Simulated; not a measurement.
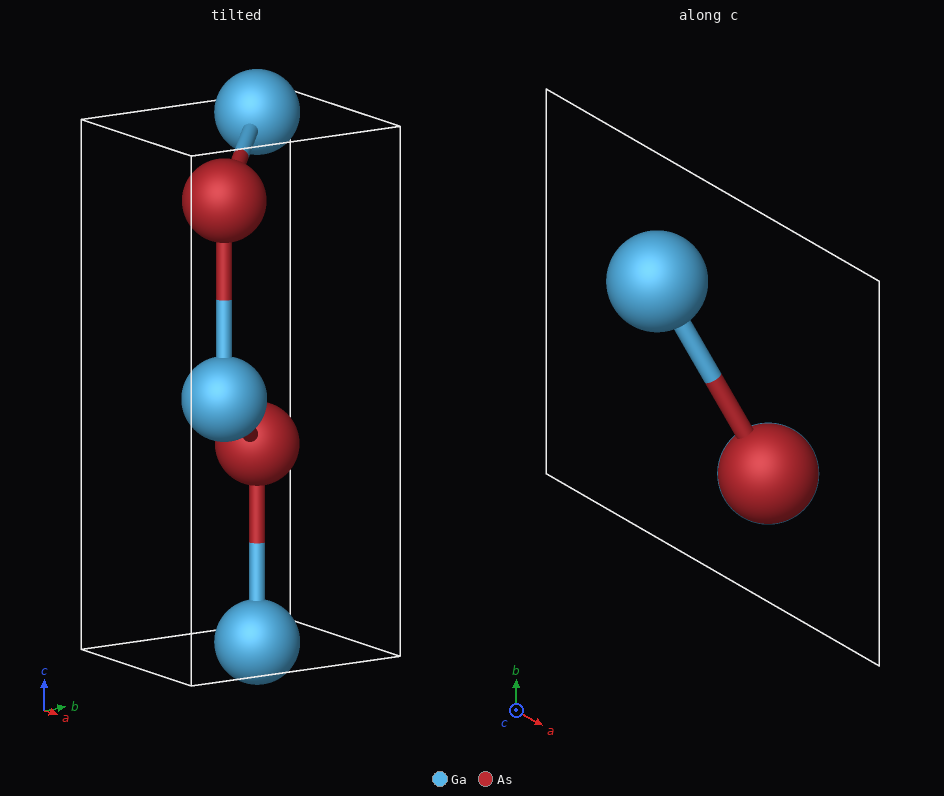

An orthographic ball-and-stick view of the structure, slightly off an axis and along the c axis. The lines enclose the conventional unit cell; boundary atoms appear with their images.

GaAs, wurtzite, space group P6_3mc (No. 186), a = 4.049 Å, b = 4.049 Å, c = 6.673 Å, α = 90.00°, β = 90.00°, γ = 120.00°. Starting structure: a structure listed in the Materials Project. Earlier steps of the study may have refined or changed the cell and positions. The program was used for an electronic-structure calculation on it.

This one geometry was computed with an electronic-structure code (DFT, plane waves, PAW) at four levels of theory: PBEsol, PBE, r2SCAN and PBE with spin-orbit coupling.

Which level gives the highest pressure at this volume, and what does that say about its equilibrium volume?

Highest: PBE (0.0 GPa) and PBE with spin-orbit coupling (0.0 GPa), which points to the largest equilibrium volume. Lowest, with the smallest volume: PBEsol (-2.8 GPa) and r2SCAN (-2.7 GPa). Levels within 0.5 GPa of each other can't be told apart.

How does the band gap change with the level of theory?

PBE with spin-orbit coupling: a gap of 0.07 eV, direct; PBEsol: a gap of 0.11 eV, direct; PBE: a gap of 0.18 eV, direct; r2SCAN: a gap of 0.65 eV, direct.

Collect the results in a table.

| level | cutoff (eV) | k-mesh of the run's cell | gap (eV) | pressure (GPa) |
| --- | --- | --- | --- | --- |
| PBEsol | 420 | 12×12×6 | 0.11 | -2.8 |
| PBE | 420 | 12×12×6 | 0.18 | 0.0 |
| r2SCAN | 500 | 12×12×6 | 0.65 | -2.7 |
| PBE with spin-orbit coupling | 420 | 12×12×6 | 0.07 | 0.0 |

Gaps are taken on the k-mesh or band path of each run.

Wall time of the runs with 4 atoms in the input: PBEsol single point, 2.2 min; PBE single point, 2.3 min; PBE single point with spin-orbit coupling, 3.4 min; r2SCAN single point, 3.5 min. They ran on one thread of Arm Neoverse V1 or Intel Xeon Platinum 8259CL (Skylake/Cascade Lake). Launch command: `dft run input.yaml --threads 1 --pin off --max-ram 2560MiB --backend cpu --events-out ev --progress --plain --runs-dir out`. The times give a sense of scale, and aren't a controlled comparison. The hosts were shared, and the program was a development build.
